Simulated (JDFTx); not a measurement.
## Run report: HgSe, band-structure run

System: HgSe (F-43m, 2 atoms in the cell).
Method: Kohn-Sham DFT of a periodic cell, BLYP, PseudoDojo-SR-PBE-0.5-standard, no spin polarisation (JDFTx 1.7.0 (patched build)).

The structure derives from an entry of the Crystallography Open Database.

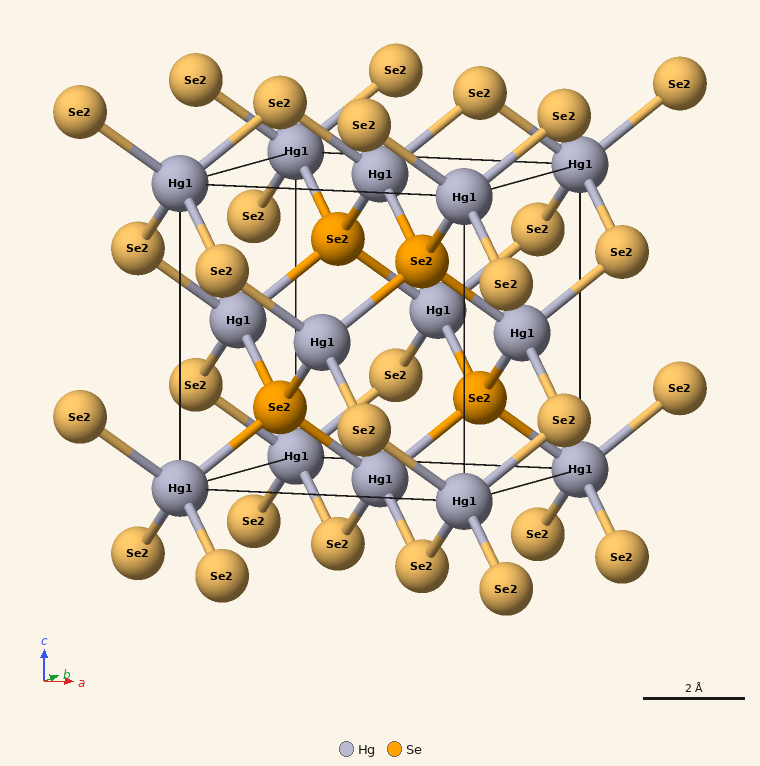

**Figure 1.** The input geometry (ball-and-stick view of the cell 4 times as large as that of the calculation, set on its symmetry axes, seen slightly off an axis; neighbours outside the cell are drawn fainter; atoms are numbered from 1 in the order of the input).

### Input file
```
lattice \
    0.0000000000     5.7428776927     5.7428776927 \
    5.7428776927     0.0000000000     5.7428776927 \
    5.7428776927     5.7428776927     0.0000000000
coords-type Cartesian
ion Hg     0.0000000000     0.0000000000     0.0000000000 1
ion Se     8.6143165391     8.6143165391     8.6143165391 1

ion-species pseudo/Hg.upf
ion-species pseudo/Se.upf
elec-cutoff 43 344
elec-ex-corr gga-x-b88 gga-c-lyp
elec-smearing Fermi 0.0018374661
elec-n-bands 25
electronic-minimize nIterations 30 energyDiffThreshold 1e-06
davidson-band-ratio 1.3
forces-output-coords Cartesian
include path.kpoints
symmetries none
fix-electron-density run.$VAR

dump-name bands.$VAR
dump End Ecomponents EigStats BandEigs Kpoints Forces
```

### File path.kpoints
```
kpoint +0.0000000000 +0.0000000000 +0.0000000000 0.020000000000
kpoint +0.0714285714 +0.0000000000 +0.0714285714 0.020000000000
kpoint +0.1428571429 +0.0000000000 +0.1428571429 0.020000000000
kpoint +0.2142857143 +0.0000000000 +0.2142857143 0.020000000000
kpoint +0.2857142857 +0.0000000000 +0.2857142857 0.020000000000
kpoint +0.3571428571 +0.0000000000 +0.3571428571 0.020000000000
kpoint +0.4285714286 +0.0000000000 +0.4285714286 0.020000000000
kpoint +0.5000000000 +0.0000000000 +0.5000000000 0.020000000000
kpoint +0.5000000000 +0.0833333333 +0.5833333333 0.020000000000
kpoint +0.5000000000 +0.1666666667 +0.6666666667 0.020000000000
kpoint +0.5000000000 +0.2500000000 +0.7500000000 0.020000000000
kpoint +0.4375000000 +0.3125000000 +0.7500000000 0.020000000000
kpoint +0.3750000000 +0.3750000000 +0.7500000000 0.020000000000
kpoint +0.3281250000 +0.3281250000 +0.6562500000 0.020000000000
kpoint +0.2812500000 +0.2812500000 +0.5625000000 0.020000000000
kpoint +0.2343750000 +0.2343750000 +0.4687500000 0.020000000000
kpoint +0.1875000000 +0.1875000000 +0.3750000000 0.020000000000
kpoint +0.1406250000 +0.1406250000 +0.2812500000 0.020000000000
kpoint +0.0937500000 +0.0937500000 +0.1875000000 0.020000000000
kpoint +0.0468750000 +0.0468750000 +0.0937500000 0.020000000000
kpoint +0.0000000000 +0.0000000000 +0.0000000000 0.020000000000
kpoint +0.0833333333 +0.0833333333 +0.0833333333 0.020000000000
kpoint +0.1666666667 +0.1666666667 +0.1666666667 0.020000000000
kpoint +0.2500000000 +0.2500000000 +0.2500000000 0.020000000000
kpoint +0.3333333333 +0.3333333333 +0.3333333333 0.020000000000
kpoint +0.4166666667 +0.4166666667 +0.4166666667 0.020000000000
kpoint +0.5000000000 +0.5000000000 +0.5000000000 0.020000000000
kpoint +0.5250000000 +0.4500000000 +0.5250000000 0.020000000000
kpoint +0.5500000000 +0.4000000000 +0.5500000000 0.020000000000
kpoint +0.5750000000 +0.3500000000 +0.5750000000 0.020000000000
kpoint +0.6000000000 +0.3000000000 +0.6000000000 0.020000000000
kpoint +0.6250000000 +0.2500000000 +0.6250000000 0.020000000000
kpoint +0.5625000000 +0.2500000000 +0.6875000000 0.020000000000
kpoint +0.5000000000 +0.2500000000 +0.7500000000 0.020000000000
kpoint +0.5000000000 +0.2916666667 +0.7083333333 0.020000000000
kpoint +0.5000000000 +0.3333333333 +0.6666666667 0.020000000000
kpoint +0.5000000000 +0.3750000000 +0.6250000000 0.020000000000
kpoint +0.5000000000 +0.4166666667 +0.5833333333 0.020000000000
kpoint +0.5000000000 +0.4583333333 +0.5416666667 0.020000000000
kpoint +0.5000000000 +0.5000000000 +0.5000000000 0.020000000000
kpoint +0.4791666667 +0.4791666667 +0.5416666667 0.020000000000
kpoint +0.4583333333 +0.4583333333 +0.5833333333 0.020000000000
kpoint +0.4375000000 +0.4375000000 +0.6250000000 0.020000000000
kpoint +0.4166666667 +0.4166666667 +0.6666666667 0.020000000000
kpoint +0.3958333333 +0.3958333333 +0.7083333333 0.020000000000
kpoint +0.3750000000 +0.3750000000 +0.7500000000 0.020000000000
kpoint +0.6250000000 +0.2500000000 +0.6250000000 0.020000000000
kpoint +0.5833333333 +0.1666666667 +0.5833333333 0.020000000000
kpoint +0.5416666667 +0.0833333333 +0.5416666667 0.020000000000
kpoint +0.5000000000 +0.0000000000 +0.5000000000 0.020000000000
```

Launch command:
```bash
jdftx -c 1 -i bands.in -o bands.out
```

### The program's output
```
*************** JDFTx 1.7.0 (patched build) ***************

Input parsed successfully to the following command list (including defaults):
[... the input with its defaults ...]

---------- Initializing the Grid ----------
R =
[            0      5.74288      5.74288  ]
[      5.74288            0      5.74288  ]
[      5.74288      5.74288            0  ]
unit cell volume = 378.808
G =
[  -0.547042   0.547042   0.547042  ]
[   0.547042  -0.547042   0.547042  ]
[   0.547042   0.547042  -0.547042  ]
Minimum fftbox size, Smin = [  68  68  68  ]
Chosen fftbox size, S = [  70  70  70  ]

---------- Initializing tighter grid for wavefunction operations ----------
R =
[            0      5.74288      5.74288  ]
[      5.74288            0      5.74288  ]
[      5.74288      5.74288            0  ]
unit cell volume = 378.808
G =
[  -0.547042   0.547042   0.547042  ]
[   0.547042  -0.547042   0.547042  ]
[   0.547042   0.547042  -0.547042  ]
Minimum fftbox size, Smin = [  48  48  48  ]
Chosen fftbox size, S = [  48  48  48  ]

---------- Exchange Correlation functional ----------
Initialized LibXC exchange functional 'Becke 88'
Initialized LibXC correlation functional 'Lee, Yang & Parr'

---------- Setting up pseudopotentials ----------
Width of ionic core gaussian charges (only for fluid interactions / plotting) set to 0

Reading pseudopotential file 'pseudo/Hg.upf':
  'Hg' pseudopotential, 'PBE' functional
  Generated using ONCVPSP code by D. R. Hamann
  20 valence electrons, 4 orbitals, 7 projectors, 1001 radial grid points, with lMax = 3
    5S    l: 0   occupation:  2.0   eigenvalue: -4.343127
    5P    l: 1   occupation:  6.0   eigenvalue: -2.444413
    5D    l: 2   occupation: 10.0   eigenvalue: -0.362364
    6S    l: 0   occupation:  2.0   eigenvalue: -0.250516
  Core radius for overlap checks: 1.57 bohrs.

Reading pseudopotential file 'pseudo/Se.upf':
  'Se' pseudopotential, 'PBE' functional
  Generated using ONCVPSP code by D. R. Hamann
  16 valence electrons, 3 orbitals, 6 projectors, 1001 radial grid points, with lMax = 2
    3D    l: 2   occupation: 10.0   eigenvalue: -1.952304
    4S    l: 0   occupation:  2.0   eigenvalue: -0.635300
    4P    l: 1   occupation:  4.0   eigenvalue: -0.239292
  Core radius for overlap checks: 1.83 bohrs.

Initialized 2 species with 2 total atoms.

Folded 50 k-points by 1x1x1 to 50 k-points.

---------- Setting up k-points, bands, fillings ----------
No reducable k-points.
Computing the number of bands and number of electrons
Calculating initial fillings.
nElectrons:  36.000000   nBands: 25   nStates: 50

----- Setting up reduced wavefunction bases (one per k-point) -----
average nbasis = 5095.680 , ideal nbasis = 5101.705

---------- Setting up ewald sum ----------
Optimum gaussian width for ewald sums = 2.608316 bohr.
Real space sum over 1331 unit cells with max indices [  5  5  5  ]
Reciprocal space sum over 2197 terms with max indices [  6  6  6  ]

---------- Allocating electronic variables ----------
Reading n from file 'run.n' ... done
Initializing wave functions:  linear combination of atomic orbitals
Note: number of bands (25) exceeds available atomic orbitals (19)

----------- Band structure minimization -------------
Minimization will be done independently for each quantum number.

---- Minimization of quantum number:     0  [ +0.0000000 +0.0000000 +0.0000000 ]  0.040000000 ----
BandDavidson: Iter:   0  Eband: -0.387778472915663
BandDavidson: Iter:   1  Eband: -0.436614895993807  dEband: -4.883642e-02
BandDavidson: Iter:   2  Eband: -0.444473627550068  dEband: -7.858732e-03
BandDavidson: Iter:   3  Eband: -0.445377753278021  dEband: -9.041257e-04
[... 675 lines of inner loops ...]
BandDavidson: Iter:   9  Eband: -0.439414208171695  dEband: -2.006684e-06
BandDavidson: Iter:  10  Eband: -0.439415146834793  dEband: -9.386631e-07
BandDavidson: Converged (dEband<1.000000e-06)
	FillingsUpdate:  mu: +0.350368092  nElectrons: 36.000000
WARNING: these k-points are no uniform mesh, so that mu and the fillings of partly filled bands are only those of these points: take mu from the calculation that made the density or potential.

Dumping 'bands.eigStats' ...
	eMin: -3.867476 at state 20 ( [ +0.000000 +0.000000 +0.000000 ] spin 0 )
	HOMO: +0.348492 at state 20 ( [ +0.000000 +0.000000 +0.000000 ] spin 0 )
	mu  : +0.350368
	LUMO: +0.360803 at state 19 ( [ +0.046875 +0.046875 +0.093750 ] spin 0 )
	eMax: +0.865436 at state 5 ( [ +0.357143 +0.000000 +0.357143 ] spin 0 )
	HOMO-LUMO gap: +0.012311
	Optical gap  : +0.013469 at state 19 ( [ +0.046875 +0.046875 +0.093750 ] spin 0 )
Done!
```

### Summary

| quantity | value |
| --- | --- |
| outcome | converged |
| space group (tolerance 0.01 Å) | F-43m (216) |
| electrons treated | 36 |
| Fermi energy of the self-consistent step | 9.539 eV |
| gap on the band path | 0.00 eV |
| hardware | 1 thread of Arm Neoverse V1, 24 GiB of memory available, shared host |
| wall time | 75 s |
| peak memory | 0.2 GiB |

### Remarks

Spin–orbit coupling is left out, which matters for Hg.
